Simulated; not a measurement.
# LiBeSb: band-structure calculation

- system: LiBeSb (6 atoms in the cell)
- method: DFT PBEsol, scalar-relativistic, plane waves, PAW, no spin polarisation

The structure derives from an entry of the Crystallography Open Database. Figures and captions count atoms from 1; the log counts them from 0 in places.

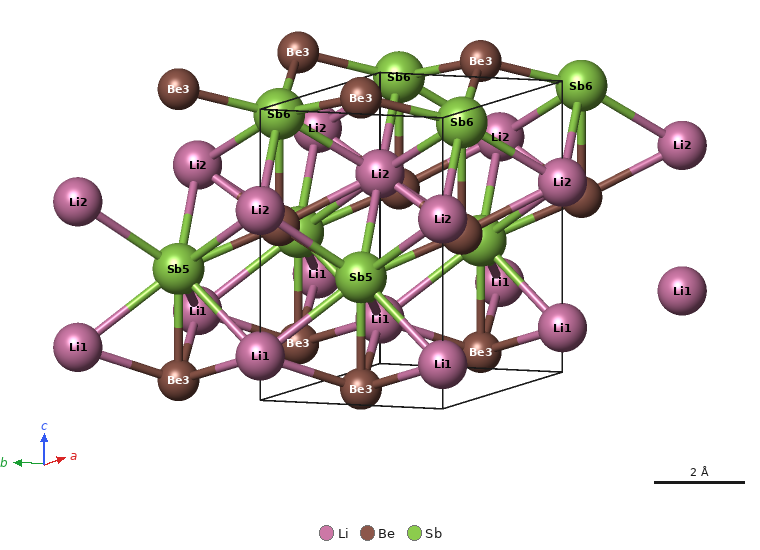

Figure 1. The structure as given in the input (ball-and-stick view of the cell of the calculation, repeated 2 × 2 × 1, seen at an oblique angle; atoms are numbered from 1 in the order of the input).

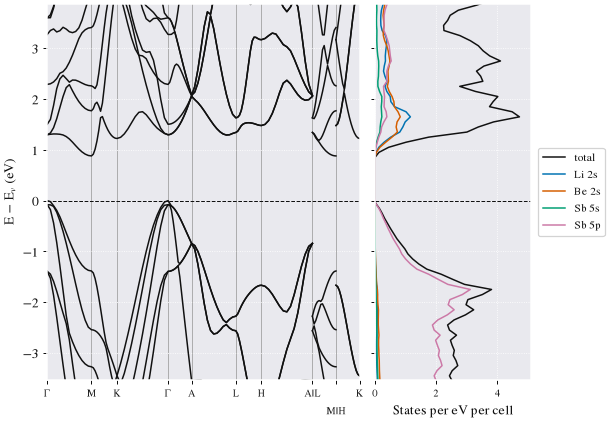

Figure 2. Band structure along Γ–M–K–Γ–A–L–H–A|L–M|H–K and density of states (projected on Löwdin-orthogonalised atomic shells), with energies from the valence-band top. There is a gap of 0.88 eV on this path, indirect, from Γ to M.

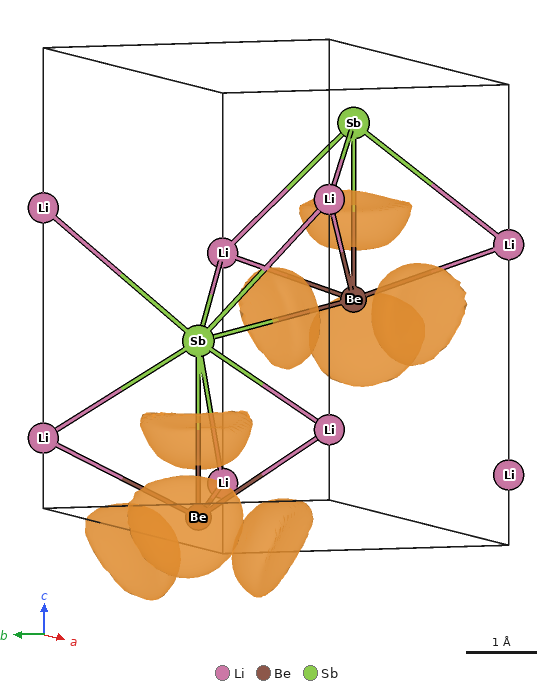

Figure 3. Isosurface of the electron localisation function at 0.65 (orange), seen at an oblique angle. Only the valence region is drawn (cores and ρ < 0.01 e/Å³ removed). Sticks mark near contacts. The outline is the cell set on symmetry axes. The ELF exceeds this value in eight regions between bonded Be–Sb atoms (shared pairs), counted in one cell of 6 atoms. Along the contacts the grid gives the following. Be–Sb (2.53 Å): the ELF peaks at about 0.85 between the atoms, which marks a covalent bond. Li–Be (2.60 Å): the ELF is about 0.30 at the midpoint. The plotted fields are those of the smooth pseudo-waves, so they aren't physical inside the PAW spheres.

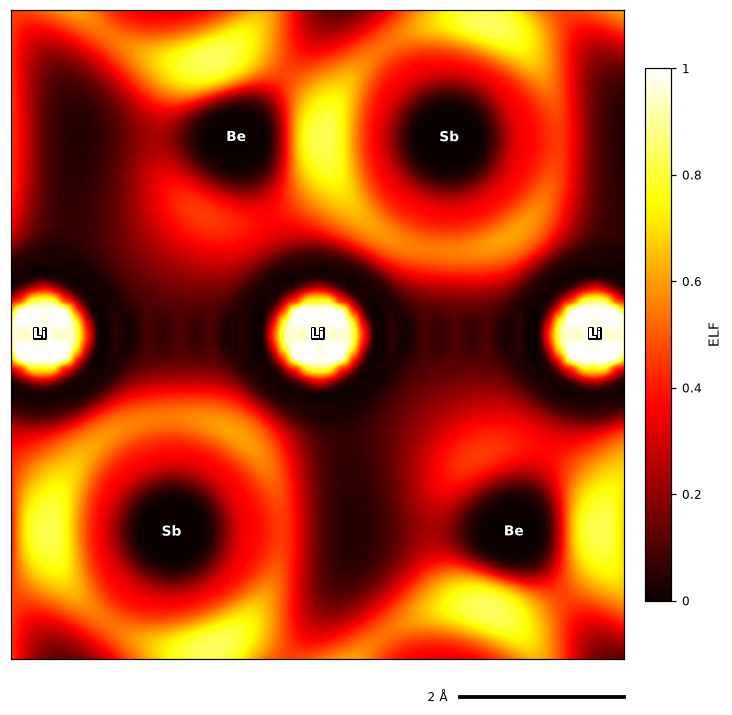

Figure 4. ELF on the (110) plane of the conventional cell. The section cuts through Li, Be and Sb sites. Li–Be (2.60 Å): the ELF is about 0.30 at the midpoint. Be–Sb (2.59 Å): the ELF peaks at about 0.85 between the atoms, as expected for localised, shared-pair bonding. The strong features right at Li lie inside the PAW spheres (semicore, d or f shells) and say nothing about bonding.

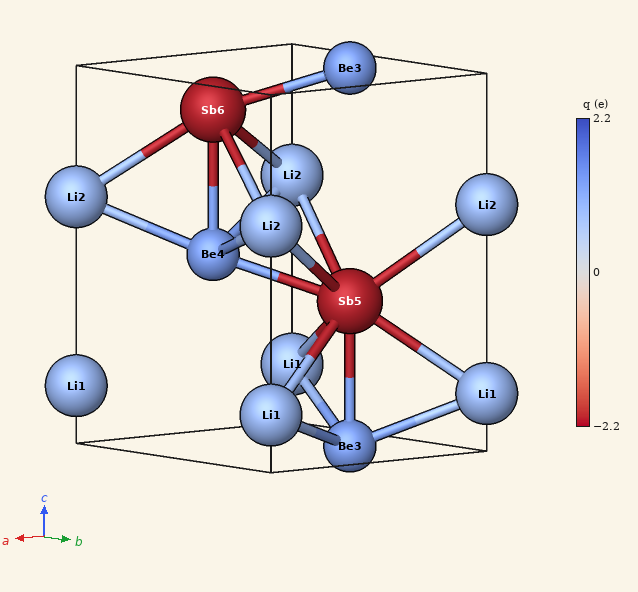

Figure 5. Bader charges, as the colour of each atom (ball-and-stick view of the cell of the calculation, seen at an oblique angle; atoms are numbered from 1 in the order of the input). By element: Li +0.86, Be +1.22 and Sb −2.08 e.

These pictures come from the run below.

Input file:
```yaml
crystal:
  lattice:
    - [4.1645089002, 0.0, 0.0]
    - [-2.0822544501, 3.6065705019, 0.0]
    - [0.0, 0.0, 6.7705649185]
  atoms:
    - { symbol: Li, position: [0.0, 0.0, 0.1526096514] }
    - { symbol: Li, position: [0.0, 0.0, 0.6526096514] }
    - { symbol: Be, position: [0.3333333333, 0.6666666667, 0.007287299] }
    - { symbol: Be, position: [0.6666666667, 0.3333333333, 0.507287299] }
    - { symbol: Sb, position: [0.3333333333, 0.6666666667, 0.3901030496] }
    - { symbol: Sb, position: [0.6666666667, 0.3333333333, 0.8901030496] }
basis:
  ecutwfc: 420
kpoints:
  mp_grid: { grid: [9, 9, 4] }
  band_path:
    path:
      - [[0.0, 0.0, 0.0], [0.5, 0.0, 0.0], [0.33333333, 0.33333333, 0.0], [0.0, 0.0, 0.0], [0.0, 0.0, 0.5], [0.5, 0.0, 0.5], [0.33333333, 0.33333333, 0.5], [0.0, 0.0, 0.5]]
      - [[0.5, 0.0, 0.5], [0.5, 0.0, 0.0]]
      - [[0.33333333, 0.33333333, 0.5], [0.33333333, 0.33333333, 0.0]]
    npoints: 14
hamiltonian:
  xc: pbesol
scf:
  occupations: { method: gaussian, width: 0.02 }
  n_extra_bands: 15
output:
  forces: true
  stress: true
  eigenvalues: true
  populations: true
  dos: { projected: true, de: 0.02, nscf_kmesh: { grid: [14, 14, 6] } }
  bader: true
  write_density: true
  write_potential: true
  elf: true
  volumetric_format: npy
```

Launched with:
```bash
dft run input.yaml --threads 1 --pin off --max-ram 2560MiB --backend cpu --events-out ev --progress --plain --runs-dir out
```

Output:
```
scf.n_extra_bands = 15 over 20 filled bands (N_el = 40.0): the run solves 35 bands
Engine: dft, x86_64-unknown-linux-gnu
Pseudopotentials: kind: paw
Pseudopotential: Li, paw, valence charge 3, recommended cutoff 420 eV (normal), Li.paw
Pseudopotential: Be, paw, valence charge 2, recommended cutoff 420 eV (normal), Be.paw
Pseudopotential: Sb, paw, valence charge 15, recommended cutoff 420 eV (normal), Sb.paw
Functional definition: PBEsol
  exchange = pbesol_x
  correlation = pbesol_c
Crystal: 6 atoms, lattice volume = 101.691 Å³
Basis set: ecut = 420 eV, 1985 PW (Γ), exchange–correlation on 60×60×96 points (8 copies of the dense FFT grid, shifted against one another)
Bands: 35, of which v1, the nominal top of the filled ones, is band 20 counted from 1 (19 counted from 0)
Symmetry: 12 space group operations
Space group: P63mc (ITA 186), of the structure as read, at distance tolerance 4.7e-5 Å
k-points: 36 of 324 (time reversal used)
Non-local potential: Li, projectors of the file, l = 0: 3, l = 1: 2, l = 2: 1
Non-local potential: Be, projectors of the file, l = 0: 2, l = 1: 2, l = 2: 1
Non-local potential: Sb, projectors of the file, l = 0: 2, l = 1: 2, l = 2: 2, l = 3: 2
PAW form: soft (Blöchl's): semilocal exchange-correlation on the pseudo side does not see the compensation charge
PAW frozen core: Be, regenerated for the run's functional, and the local potential with it (the file was generated under x = pbe(κ = 0.804, μ = 0.2195149727645171), c = pbe(β = 0.06672455060314922))
PAW frozen core: Sb, regenerated for the run's functional, and the local potential with it (the file was generated under x = pbe(κ = 0.804, μ = 0.2195149727645171), c = pbe(β = 0.06672455060314922))
PAW one-centre angular grid: Li, 110 points (default); XC on 64 Gauss nodes
PAW one-centre angular grid: Be, 110 points (default); XC on 64 Gauss nodes
PAW one-centre angular grid: Sb, 590 points (default); XC on 64 Gauss nodes
Initial density: superposition of atomic densities (neutral atoms: chi_scale 0, normalization atom), corrected by the library's trained network
Initial wavefunctions: pseudopotential atomic-orbital guess
Functional: x = pbesol(κ = 0.804, μ = 0.12345679012345678), c = pbesol(β = 0.046)
SCF iter   1: F=—  HF=-13404.492771 eV  |F-HF|=—  |Δ(HF+E_count)|=         —  Δρ=3.33e-3  dr2=1.32e-2  ethr=1.77e-3  ⟨swp⟩=7.8  Hψ=6921  notcnv=0  defer=97
preconditioner: auto → Resta (q_TF=auto, 2.335 Å⁻¹)  ε∞=2.8  [insulator: Δε(μ)=0.907 eV  Ē_g=10.867 eV  σ=0.020 eV  W_gap=1.00  n_scr=22 (ndim 8)  ℏωp=14.7 eV  f_vac=0.000  D(μ)=0.00/eV (n_scr^D=0)  ε∞_Penn≈2.8]
SCF iter   2: F=—  HF=-13404.487316 eV  |F-HF|=—  |Δ(HF+E_count)|=   5.45e-3  Δρ=1.70e-3  dr2=2.60e-3  ethr=3.31e-5  ⟨swp⟩=2.0  Hψ=1812  notcnv=0  defer=313
SCF iter   3: F=—  HF=-13404.486571 eV  |F-HF|=—  |Δ(HF+E_count)|=   7.46e-4  Δρ=4.01e-4  dr2=2.07e-4  ethr=6.50e-6  ⟨swp⟩=2.1  Hψ=1878  notcnv=0  defer=313
SCF iter   4: F=—  HF=-13404.486494 eV  |F-HF|=—  |Δ(HF+E_count)|=   7.67e-5  Δρ=1.62e-4  dr2=3.03e-5  ethr=5.19e-7  ⟨swp⟩=2.5  Hψ=1537  notcnv=0  defer=313
SCF iter   5: F=—  HF=-13404.486553 eV  |F-HF|=—  |Δ(HF+E_count)|=   5.86e-5  Δρ=4.48e-5  dr2=3.08e-6  ethr=7.58e-8  ⟨swp⟩=2.0  Hψ=1593  notcnv=0  defer=313
SCF iter   6: F=—  HF=-13404.486552 eV  |F-HF|=—  |Δ(HF+E_count)|=   1.21e-6  Δρ=9.61e-6  dr2=1.07e-7  ethr=7.70e-9  ⟨swp⟩=2.6  Hψ=1542  notcnv=0  defer=313
SCF iter   7: F=-13404.486552 eV  HF=-13404.486552 eV  |F-HF|=7.28e-12  |Δ(HF+E_count)|=   4.60e-8  Δρ=4.65e-7  dr2=2.66e-10  ethr=2.50e-10  ⟨swp⟩=13.9  Hψ=8299  notcnv=0
SCF 1 converged in 7 iterations: F = -13404.486552 eV  dr2 = 2.66e-10
  greatest PAW one-centre occupation: 1.000 electrons in one spin orbital (limit 2), on the Li atom at site 1 (counted from 0), in its partial waves of l = 0
NSCF: frozen V_eff on 129 k-points
NSCF: frozen V_eff on 96 k-points
SCF converged after 7 iterations
Free energy (F): -13404.486552 eV
Harris-Foulkes:  -13404.486552 eV  (|F-HF|=7.28e-12)
Internal energy: -13404.486552 eV  (E = F + TS)
E sigma→0 (E₀):  -13404.486552 eV
Fermi energy:    8.558958 eV
--- Per-component energies (eV) ---
  E_band       = -514.727250
  E_kinetic    = 499.137526
  E_local      = -3655.778544  (includes V_loc(G=0)·N_el)
  E_nonlocal   = 673.807854
  E_hartree    = 1626.319874
  E_xc         = -334.957981
  E_vxc        = -262.115098  (∫ρ·V_xc dr)
  E_paw        = -9157.273865  (= ΣΔE_a)
  E_vpaw       = -1022.418401  (= ΣTr[D̂ρ^β])
  E_aug_tail   = 0.000025  (compensation charges beyond the density's cutoff)
  E_ewald      = -3056.424218
  E_core_change = 0.682777  (= ΣΔE_core)
  E_smearing   = -0.000000  (= −TS)
  E_closure    = -0.000000  (closes the sum)
  Σ components = -13404.486552   (vs F -13404.486552, Δ=0.00e0)
--- Forces (eV/Å), atoms counted from 1 ---
  atom   1  Li    -0.00000000    -0.00000000     0.01888000
  atom   2  Li     0.00000000    -0.00000000     0.01888000
  atom   3  Be     0.00000000    -0.00000000    -0.02745683
  atom   4  Be     0.00000000     0.00000000    -0.02745683
  atom   5  Sb    -0.00000000     0.00000000     0.00857666
  atom   6  Sb     0.00000000    -0.00000000     0.00857666
  max |Σ_I F_I| component: 3.41e-7 eV/Å
--- Stress (GPa, compression-positive) ---
       -1.496027       0.000000      -0.000000
        0.000000      -1.496027       0.000000
        0.000000       0.000000      -1.704601
  P = ⅓ Tr σ = -1.5656 GPa (-15.656 kbar)
--- Band table (eV; the first three rows and the last of 36) ---
  k-point 0: bands = ["-38.2636", "-38.2614", "-20.6172", "-20.6172", "-20.6142", "-20.6142", "-20.6120", "-20.6096", "-20.5998", "-20.5998", "-20.5963", "-20.5963", "-3.3126", "-1.8525", "2.2680", "6.7153", "6.7153", "8.0281", "8.0281", "8.1079", "9.4062", "9.4062", "9.6126", "10.3979", "11.3816", "11.7096", "11.7096", "13.6431", "13.7049", "13.7049", "14.1545", "14.2281", "14.2281", "14.8784", "17.5995"]
  k-point 1: bands = ["-38.2633", "-38.2617", "-20.6168", "-20.6168", "-20.6147", "-20.6147", "-20.6116", "-20.6099", "-20.5992", "-20.5992", "-20.5967", "-20.5967", "-3.1629", "-2.1729", "2.9458", "6.6052", "6.8631", "6.8631", "7.7688", "7.7688", "9.6117", "9.6117", "9.7539", "10.7196", "11.0446", "11.0446", "12.1238", "13.6881", "14.1396", "14.7012", "14.7012", "14.8093", "14.8093", "15.9104", "16.2872"]
  k-point 2: bands = ["-38.2625", "-38.2625", "-20.6158", "-20.6158", "-20.6158", "-20.6158", "-20.6108", "-20.6108", "-20.5979", "-20.5979", "-20.5979", "-20.5979", "-2.7408", "-2.7408", "4.5616", "4.5616", "7.2660", "7.2660", "7.2660", "7.2660", "10.1633", "10.1633", "10.1830", "10.1830", "10.1830", "10.1830", "13.6443", "13.6443", "14.5026", "14.5026", "15.9331", "15.9331", "15.9331", "15.9331", "17.4378"]
  k-point 35: bands = ["-38.2621", "-38.2621", "-20.6150", "-20.6150", "-20.6132", "-20.6132", "-20.6055", "-20.6055", "-20.5969", "-20.5969", "-20.5964", "-20.5964", "-1.3713", "-1.3713", "2.6026", "2.6026", "3.6782", "3.6782", "6.4418", "6.4418", "9.5881", "9.5881", "11.2779", "11.2779", "13.0042", "13.0042", "14.2085", "14.2085", "14.3222", "14.3222", "17.5576", "17.5576", "18.5541", "18.5541", "19.6303"]
--- Löwdin populations: 6 sites ---
  site symbol       q [e]
     0     Li      2.4293
     1     Li      2.4293
     2     Be      0.7174
     3     Be      0.7174
     4     Sb     16.3564
     5     Sb     16.3564
  spilling = 0.024845 (of n_electrons = 40.000000)
--- Bader charges: 6 sites ---
  site symbol  charge [e]  shift [e]
     0     Li      0.8576     0.0007
     1     Li      0.8577     0.0007
     2     Be      1.2215     0.0002
     3     Be      1.2215     0.0002
     4     Sb     -2.0791     0.0009
     5     Sb     -2.0791     0.0009
  estimated error of the sums over rays = 5.7e-4 e
```

File bader_charges.tsv:
```
# site	symbol	x_ang	y_ang	z_ang	partial_charge_e	electrons	volume_ang3	relative_density_drop	shared_charge_e	partial_wave_shift_e
# quadrature_error_electrons = 5.7e-4
0	Li	0.0000	0.0000	1.0333	0.85765	2.14235	3.77	-	0.85765	0.00071
1	Li	0.0000	0.0000	4.4185	0.85765	2.14235	3.77	-	0.85765	0.00071
2	Be	0.0000	2.4044	0.0493	1.22147	2.77853	5.04	-	1.22147	0.00023
3	Be	2.0823	1.2022	3.4346	1.22147	2.77853	5.04	-	1.22147	0.00023
4	Sb	0.0000	2.4044	2.6412	-2.07911	53.07911	42.04	-	-2.07911	0.00094
5	Sb	2.0823	1.2022	6.0265	-2.07913	53.07913	42.04	-	-2.07913	0.00094
```

File populations.tsv:
```
# site	symbol	l	j	q
# orbitals = lowdin
# n_electrons = 40.000000
# spilling = 0.024845
0	Li	0_1S	-	1.979894
0	Li	0_2S	-	0.449359
1	Li	0_1S	-	1.979894
1	Li	0_2S	-	0.449359
2	Be	0_2S	-	0.717427
3	Be	0_2S	-	0.717427
4	Sb	0_5S	-	1.700061
4	Sb	1_5P	-	4.660232
4	Sb	2_4D	-	9.996129
5	Sb	0_5S	-	1.700061
5	Sb	1_5P	-	4.660232
5	Sb	2_4D	-	9.996129
```

Key numbers:

```tsv
quantity	value
outcome	converged
space group (tolerance 0.01 Å)	P6₃mc (186)
electrons treated	40
free energy	−13404.4866 eV
Fermi energy	8.559 eV
gap on the k-point mesh	0.90 eV
gap on the band path	0.88 eV
pressure	−1.57 GPa
largest force (length of the vector)	0.027 eV/Å
hardware	1 thread of Intel Xeon (Granite Rapids), 64 GiB of memory available, shared host
wall time	72 s
peak memory	0.58 GiB
```

Remarks:

Spin-orbit coupling is left out, which matters for Sb.
